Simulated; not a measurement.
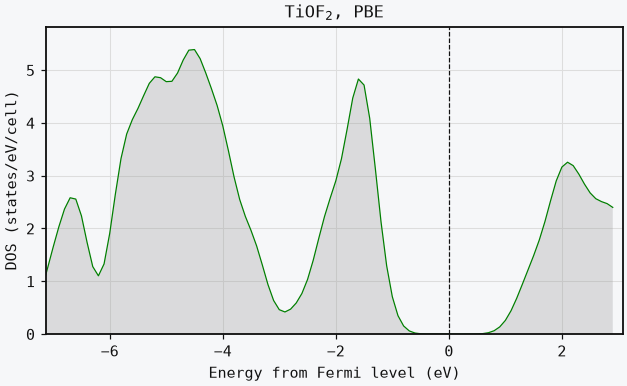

Density of states. Energies are counted from the Fermi level. The DOS curve is built from the levels of the k mesh with Gaussians 0.55 eV wide, which also blur the band edges; ripples of that width can come from the mesh.

Input of the run:

```
crystal:
  lattice:
    - [3.9039337311, 0.0, 0.0]
    - [0.0, 3.9039337311, 0.0]
    - [0.0, 0.0, 3.6636450768]
  atoms:
    - { symbol: Ti, position: [0.0, 0.0, 0.0] }
    - { symbol: O, position: [0.0, 0.0, 0.5] }
    - { symbol: F, position: [0.5, 0.0, 0.0] }
    - { symbol: F, position: [0.0, 0.5, 0.0] }
kpoints:
  mp_grid: { grid: [6, 6, 8] }
  band_path:
    path:
      - [[0.0, 0.0, 0.0], [-1.517388690143e-51, 0.5, 0.0], [0.5, 0.5, 0.0], [0.0, 0.0, 0.0], [0.0, 0.0, 0.5], [-1.517388690143e-51, 0.5, 0.5], [0.5, 0.5, 0.5], [0.0, 0.0, 0.5]]
      - [[-1.517388690143e-51, 0.5, 0.0], [-1.517388690143e-51, 0.5, 0.5]]
      - [[0.5, 0.5, 0.0], [0.5, 0.5, 0.5]]
    npoints: 10
hamiltonian:
  xc: pbe
scf:
  occupations: { method: fermi_dirac, width: 0.02 }
  n_extra_bands: 5
output:
  forces: true
  stress: true
  eigenvalues: true
```

System: TiOF2, space group P4/mmm, 4 atoms in the cell, relaxed with r2SCAN.

Computed with an electronic-structure code: PBE, built-in PAW set, no spin polarisation, no spin-orbit coupling, 6×6×8 k mesh, 420 eV cutoff.

Metal or insulator, going by the density of states?

There is a gap; over the k points computed it is 2.24 eV (direct to within 0.02 eV).

LDA, GGA and most meta-GGA functionals understate gaps. The cell is at 4 GPa in this functional. The cell comes from a database of computed structures, and whether it is the stable form of this composition wasn't checked.

Time and hardware: the PBE band structure behind this (4 atoms in its input) took 2.7 s of wall time on 2 threads of Arm Neoverse V2, with a peak memory of 0.34 GiB. The command was `dft run input.yaml --threads 2 --pin off --max-ram 2211MiB --backend cpu --events-out ev --progress --plain --runs-dir out`. The host was shared, so the time is rough. The program was a development build.
